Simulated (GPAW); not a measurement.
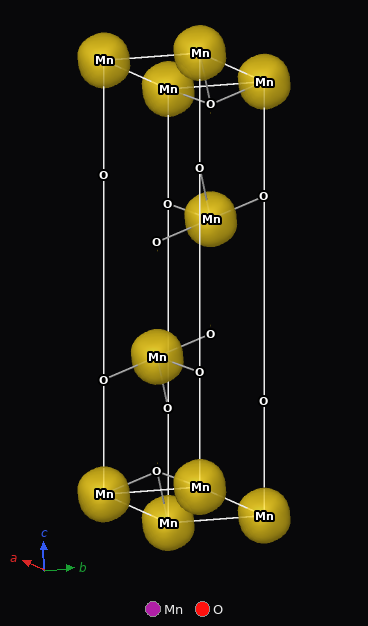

*MnO$_{2}$. Isosurfaces of the spin density (up minus down) at +0.3 (yellow) and −0.3 e/Å³ (cyan), seen at an oblique angle. Sticks mark near contacts.*

Space group R-3m; a cell that goes back to a database of computed crystals (as listed there, or changed since), not necessarily the ambient phase; spin-polarised.

These are results of Kohn-Sham DFT of a periodic cell, PBEsol, PAW data sets made by gpaw-setup for the functional (GPAW 26.7.0), not measurements.

In a PAW calculation such maps are meaningful between the atoms, not at the nuclei.

Which atoms carry the moments, and with what signs?

The largest spin moments sit on Mn: +2.8 μB (×3) in one cell of 9 atoms: parallel main moments, as the calculation's own cell holds one site of this kind. The cell of the calculation (3 atoms) carries 3.0 μB of net spin moment. Only one sign reaches the isovalue.

Cost: the PBEsol single point behind this (3 atoms in its input) took 2.8 min (wall time) on 4 MPI ranks of Arm Neoverse N1. The host was shared, so the time is rough.
